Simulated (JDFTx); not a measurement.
**Electronic-structure run of PtSe2**

- system: PtSe2 (P-3m1, 3 atoms in the cell)
- method: Kohn-Sham DFT of a periodic cell, r2SCAN, SG15-PBE-1.2, no spin polarisation (JDFTx 1.7.0 (patched build))

The structure derives from an entry of the Crystallography Open Database.

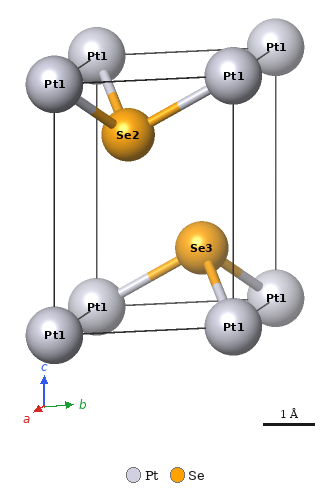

**Figure 1.** The input geometry (ball-and-stick view of the cell of the calculation, seen slightly off an axis; atoms are numbered from 1 in the order of the input). An atom can appear more than once, as a periodic image. Near neighbours in the periodic cell (some may lie outside the picture): Pt has 6 Se at 2.49 Å; Se has 3 Pt at 2.49 Å.

## Input
```
lattice \
    7.0373400881    -3.5186700441     0.0000000000 \
    0.0000000000     6.0945152914     0.0000000000 \
    0.0000000000     0.0000000000     9.5657936429
coords-type Cartesian
ion Pt     0.0000000000     0.0000000000     0.0000000000 1
ion Se     3.5186700444     2.0315050969     7.1743452321 1
ion Se    -0.0000000004     4.0630101945     2.3914484107 1

ion-species pseudo/Pt.upf
ion-species pseudo/Se.upf
elec-cutoff 40 320
elec-ex-corr mgga-x-r2scan mgga-c-r2scan
elec-smearing Fermi 0.0018374661
elec-n-bands 22
electronic-minimize nIterations 30 energyDiffThreshold 1e-06
davidson-band-ratio 1.3
forces-output-coords Cartesian
include path.kpoints
symmetries none
fix-electron-density run.$VAR

dump-name bands.$VAR
dump End Ecomponents EigStats BandEigs Kpoints Forces
```

## File path.kpoints
```
kpoint +0.0000000000 +0.0000000000 +0.0000000000 0.020000000000
kpoint +0.0833333333 +0.0000000000 +0.0000000000 0.020000000000
kpoint +0.1666666667 +0.0000000000 +0.0000000000 0.020000000000
kpoint +0.2500000000 +0.0000000000 +0.0000000000 0.020000000000
kpoint +0.3333333333 +0.0000000000 +0.0000000000 0.020000000000
kpoint +0.4166666667 +0.0000000000 +0.0000000000 0.020000000000
kpoint +0.5000000000 +0.0000000000 +0.0000000000 0.020000000000
kpoint +0.4444444444 +0.1111111111 +0.0000000000 0.020000000000
kpoint +0.3888888889 +0.2222222222 +0.0000000000 0.020000000000
kpoint +0.3333333333 +0.3333333333 +0.0000000000 0.020000000000
kpoint +0.2857142857 +0.2857142857 +0.0000000000 0.020000000000
kpoint +0.2380952381 +0.2380952381 +0.0000000000 0.020000000000
kpoint +0.1904761905 +0.1904761905 +0.0000000000 0.020000000000
kpoint +0.1428571429 +0.1428571429 +0.0000000000 0.020000000000
kpoint +0.0952380952 +0.0952380952 +0.0000000000 0.020000000000
kpoint +0.0476190476 +0.0476190476 +0.0000000000 0.020000000000
kpoint +0.0000000000 +0.0000000000 +0.0000000000 0.020000000000
kpoint +0.0000000000 +0.0000000000 +0.1250000000 0.020000000000
kpoint +0.0000000000 +0.0000000000 +0.2500000000 0.020000000000
kpoint +0.0000000000 +0.0000000000 +0.3750000000 0.020000000000
kpoint +0.0000000000 +0.0000000000 +0.5000000000 0.020000000000
kpoint +0.0833333333 +0.0000000000 +0.5000000000 0.020000000000
kpoint +0.1666666667 +0.0000000000 +0.5000000000 0.020000000000
kpoint +0.2500000000 +0.0000000000 +0.5000000000 0.020000000000
kpoint +0.3333333333 +0.0000000000 +0.5000000000 0.020000000000
kpoint +0.4166666667 +0.0000000000 +0.5000000000 0.020000000000
kpoint +0.5000000000 +0.0000000000 +0.5000000000 0.020000000000
kpoint +0.4583333333 +0.0833333333 +0.5000000000 0.020000000000
kpoint +0.4166666667 +0.1666666667 +0.5000000000 0.020000000000
kpoint +0.3750000000 +0.2500000000 +0.5000000000 0.020000000000
kpoint +0.3333333333 +0.3333333333 +0.5000000000 0.020000000000
kpoint +0.2962962963 +0.2962962963 +0.5000000000 0.020000000000
kpoint +0.2592592593 +0.2592592593 +0.5000000000 0.020000000000
kpoint +0.2222222222 +0.2222222222 +0.5000000000 0.020000000000
kpoint +0.1851851852 +0.1851851852 +0.5000000000 0.020000000000
kpoint +0.1481481481 +0.1481481481 +0.5000000000 0.020000000000
kpoint +0.1111111111 +0.1111111111 +0.5000000000 0.020000000000
kpoint +0.0740740741 +0.0740740741 +0.5000000000 0.020000000000
kpoint +0.0370370370 +0.0370370370 +0.5000000000 0.020000000000
kpoint +0.0000000000 +0.0000000000 +0.5000000000 0.020000000000
kpoint +0.5000000000 +0.0000000000 +0.5000000000 0.020000000000
kpoint +0.5000000000 +0.0000000000 +0.3750000000 0.020000000000
kpoint +0.5000000000 +0.0000000000 +0.2500000000 0.020000000000
kpoint +0.5000000000 +0.0000000000 +0.1250000000 0.020000000000
kpoint +0.5000000000 +0.0000000000 +0.0000000000 0.020000000000
kpoint +0.3333333333 +0.3333333333 +0.0000000000 0.020000000000
kpoint +0.3333333333 +0.3333333333 +0.1250000000 0.020000000000
kpoint +0.3333333333 +0.3333333333 +0.2500000000 0.020000000000
kpoint +0.3333333333 +0.3333333333 +0.3750000000 0.020000000000
kpoint +0.3333333333 +0.3333333333 +0.5000000000 0.020000000000
```

Machine: 1 thread of Intel Xeon (Sapphire Rapids), 32 GiB of memory available, shared host.

Launched with:
```bash
jdftx -c 1 -i bands.in -o bands.out
```

## Log
```
*************** JDFTx 1.7.0 (patched build) ***************

Input parsed successfully to the following command list (including defaults):
[... the input with its defaults ...]

---------- Initializing the Grid ----------
R =
[      7.03734     -3.51867            0  ]
[            0      6.09452            0  ]
[            0            0      9.56579  ]
unit cell volume = 410.269
G =
[   0.892835   0.515479         -0  ]
[          0    1.03096          0  ]
[          0         -0   0.656839  ]
Minimum fftbox size, Smin = [  60  60  80  ]
Chosen fftbox size, S = [  60  60  80  ]

---------- Initializing tighter grid for wavefunction operations ----------
R =
[      7.03734     -3.51867            0  ]
[            0      6.09452            0  ]
[            0            0      9.56579  ]
unit cell volume = 410.269
G =
[   0.892835   0.515479         -0  ]
[          0    1.03096          0  ]
[          0         -0   0.656839  ]
Minimum fftbox size, Smin = [  44  44  56  ]
Chosen fftbox size, S = [  48  48  56  ]

---------- Exchange Correlation functional ----------
Initialized LibXC exchange functional 'Re-regularized SCAN exchange by Furness et al'
Initialized LibXC correlation functional 'Re-regularized SCAN correlation by Furness et al'

---------- Setting up pseudopotentials ----------
Width of ionic core gaussian charges (only for fluid interactions / plotting) set to 0

Reading pseudopotential file 'pseudo/Pt.upf':
  'Pt' pseudopotential, 'PBE' functional
  Generated using ONCVPSP code by D. R. Hamann
  18 valence electrons, 0 orbitals, 8 projectors, 602 radial grid points, with lMax = 3
  Core radius for overlap checks: 2.59 bohrs.

Reading pseudopotential file 'pseudo/Se.upf':
  'Se' pseudopotential, 'PBE' functional
  Generated using ONCVPSP code by D. R. Hamann
  6 valence electrons, 0 orbitals, 6 projectors, 602 radial grid points, with lMax = 2
  Core radius for overlap checks: 2.56 bohrs.

Initialized 2 species with 3 total atoms.

Folded 50 k-points by 1x1x1 to 50 k-points.

---------- Setting up k-points, bands, fillings ----------
No reducable k-points.
Computing the number of bands and number of electrons
Calculating initial fillings.
nElectrons:  30.000000   nBands: 22   nStates: 50

----- Setting up reduced wavefunction bases (one per k-point) -----
average nbasis = 4954.260 , ideal nbasis = 4957.386

---------- Setting up ewald sum ----------
Optimum gaussian width for ewald sums = 2.468384 bohr.
Real space sum over 1089 unit cells with max indices [  5  5  4  ]
Reciprocal space sum over 2535 terms with max indices [  6  6  7  ]

---------- Allocating electronic variables ----------
Reading n from file 'run.n' ... done
Reading tau from file 'run.tau' ... done
Initializing wave functions:  (No orbitals for LCAO)  bandwidth-limited random numbers

----------- Band structure minimization -------------
Minimization will be done independently for each quantum number.

---- Minimization of quantum number:     0  [ +0.0000000 +0.0000000 +0.0000000 ]  0.040000000 ----
BandDavidson: Iter:   0  Eband: +0.420930831497194
BandDavidson: Iter:   1  Eband: +0.089897952263657  dEband: -3.310329e-01
BandDavidson: Iter:   2  Eband: -0.024815970747366  dEband: -1.147139e-01
BandDavidson: Iter:   3  Eband: -0.054875366878352  dEband: -3.005940e-02
[... 732 lines of inner loops ...]
BandDavidson: Iter:   9  Eband: -0.069319262766729  dEband: -2.081590e-06
BandDavidson: Iter:  10  Eband: -0.069319787717934  dEband: -5.249512e-07
BandDavidson: Converged (dEband<1.000000e-06)
	FillingsUpdate:  mu: +0.420883739  nElectrons: 30.000000
WARNING: these k-points are no uniform mesh, so that mu and the fillings of partly filled bands are only those of these points: take mu from the calculation that made the density or potential.

Dumping 'bands.eigStats' ...
	eMin: -3.354435 at state 17 ( [ +0.000000 +0.000000 +0.125000 ] spin 0 )
	HOMO: +0.420791 at state 15 ( [ +0.047619 +0.047619 +0.000000 ] spin 0 )
	mu  : +0.420884
	LUMO: +0.421364 at state 35 ( [ +0.148148 +0.148148 +0.500000 ] spin 0 )
	eMax: +0.875140 at state 16 ( [ +0.000000 +0.000000 +0.000000 ] spin 0 )
	HOMO-LUMO gap: +0.000574
	Optical gap  : +0.039726 at state 36 ( [ +0.111111 +0.111111 +0.500000 ] spin 0 )
Done!
```

## Results in brief

| quantity | value |
| --- | --- |
| outcome | converged |
| space group (tolerance 0.01 Å) | P-3m1 (164) |
| electrons treated | 30 |
| gap on the band path | 0.00 eV |
| wall time | 2.8 min |
| peak memory | 0.17 GiB |

## Notes

The settings depart from the standard set-up of this series, which can bear on the numbers. Points of doubt noted for this run: coarse mesh; metagga forces on grid. Spin–orbit coupling is left out, which matters for Pt.
